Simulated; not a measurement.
Input

```
crystal:
  lattice:
    - [-3.8390485956, 0.0, 0.0]
    - [-1.9195242978, -3.3247136102, 0.0]
    - [0.0, 0.0, 13.023262221]
  atoms:
    - { symbol: Sn, position: [0.0, 0.0, 0.6924107426] }
    - { symbol: Sn, position: [0.0, 0.0, 0.2308035809] }
    - { symbol: Se, position: [0.3333333333, 0.3333333333, 0.8148072645] }
    - { symbol: Se, position: [0.3333333333, 0.3333333333, 0.3532001028] }
    - { symbol: Se, position: [0.6666666667, 0.6666666667, 0.108407059] }
    - { symbol: Se, position: [0.6666666667, 0.6666666667, 0.5700142207] }
basis:
  ecutwfc: 420
kpoints:
  mp_grid: { grid: [10, 10, 3] }
hamiltonian:
  xc: pbe
  dispersion: d3bj
scf:
  occupations: { method: gaussian, width: 0.03 }
output:
  forces: true
  stress: true
  eigenvalues: true
  write_density: true
  write_potential: true
  elf: true
  volumetric_format: npy
```

Command:

```sh
dft run input.yaml --threads 2 --pin off --max-ram 5120MiB --backend cpu --events-out ev --progress --plain --runs-dir out
```

Below, planes, directions and counts refer to the conventional cell (a = 3.84 Å, b = 3.84 Å, c = 13.02 Å, α = 90.00°, β = 90.00°, γ = 120.00°).

Space group P-3m1.

Level of theory: DFT PBE+D3(BJ), scalar-relativistic, plane waves, PAW.

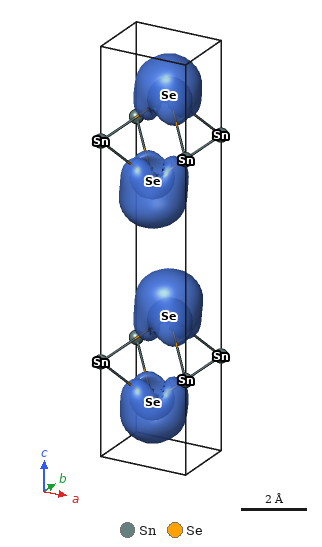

SnSe2. Isosurface of the electron localisation function at 0.75 (blue), seen slightly off an axis. Core shells and regions of very low density are left out. Sticks mark near contacts.

Question: What do the ELF domains correspond to?

Answer: At this value the surface marks out four regions wrapped around Se (the valence shell of each), counted in one cell of 6 atoms. Regions shared between cells count once.

Values along some short contacts:
Sn–Se (2.73 Å): the ELF is about 0.60 at the midpoint.

Question: Metal or insulator at this level of theory?

Answer: It is gapped, with a Kohn–Sham gap of 0.67 eV on the k-point mesh (the band edges may lie off the mesh, which would make the gap smaller).

Timing: the PBE+D3(BJ) single point behind this (6 atoms in its input) took 13 s of wall time on 2 threads of Intel Xeon Platinum 8259CL (Skylake/Cascade Lake), with a peak memory of 0.65 GiB. The host was shared with other jobs. The program was a development build.
